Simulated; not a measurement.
System: Ge (space group I4_1/amd).

How it was computed, with an electronic-structure code: plane-wave DFT, no spin polarisation; energies at scaled volumes of the given cell, shape and fractions fixed, counted from the fit's minimum, third-order Birch-Murnaghan fit. All runs: no spin polarisation.

```
       setting        value
        k mesh     11×11×11
   occupations  Fermi–Dirac
smearing width      0.05 eV
    potentials   built-in PAW
```

Settings that differ: r2SCAN: density cutoff 2000 eV, wave cutoff 500 eV; LDA: density cutoff 1680 eV, wave cutoff 420 eV.

Describe the result: the energy against volume, with one curve for each functional. The cases: r2SCAN; LDA.

The fitted equilibrium volumes, smallest first, are LDA 17.940, r2SCAN 18.678 Å³/atom. The fitted bulk moduli, smallest first, are r2SCAN 76.5, LDA 82.5 GPa.

r2SCAN:
```json
{"volume (Å³/atom)": "17.41", "energy (meV/atom)": "23.29"}
{"volume (Å³/atom)": "17.78", "energy (meV/atom)": "11.21"}
{"volume (Å³/atom)": "18.15", "energy (meV/atom)": "3.71"}
{"volume (Å³/atom)": "18.52", "energy (meV/atom)": "0.31"}
{"volume (Å³/atom)": "18.89", "energy (meV/atom)": "0.58"}
{"volume (Å³/atom)": "19.27", "energy (meV/atom)": "4.15"}
{"volume (Å³/atom)": "19.64", "energy (meV/atom)": "10.68"}
```

LDA:
```json
{"volume (Å³/atom)": "17.41", "energy (meV/atom)": "4.21"}
{"volume (Å³/atom)": "17.78", "energy (meV/atom)": "0.36"}
{"volume (Å³/atom)": "18.15", "energy (meV/atom)": "0.64"}
{"volume (Å³/atom)": "18.52", "energy (meV/atom)": "4.62"}
{"volume (Å³/atom)": "18.89", "energy (meV/atom)": "11.92"}
{"volume (Å³/atom)": "19.27", "energy (meV/atom)": "22.21"}
{"volume (Å³/atom)": "19.64", "energy (meV/atom)": "35.16"}
```

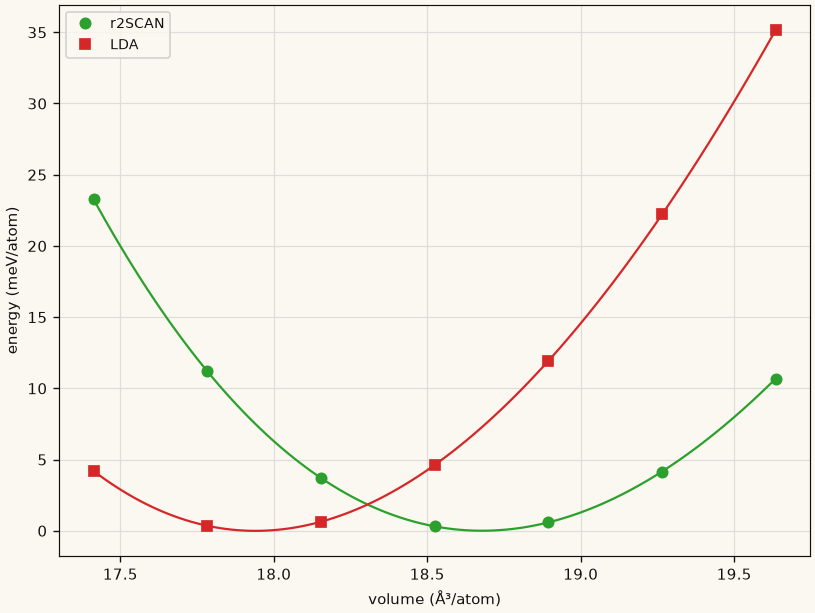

Note: the atomic fractions, and in a volume scan the shape, are frozen while scaling, which makes layered, chain and framework solids too stiff.

Wall time of the runs with 2 atoms in the input: LDA single point (7 runs), 2.2 to 3.6 s each; r2SCAN single point (7 runs), 5.7 to 7.1 s each; LDA equation of state, 19 s; r2SCAN equation of state, 43 s. They ran on 2 threads of Arm Neoverse V1. Each time covers all that its run computed. The hosts were shared, so the times are rough. The program was a development build.
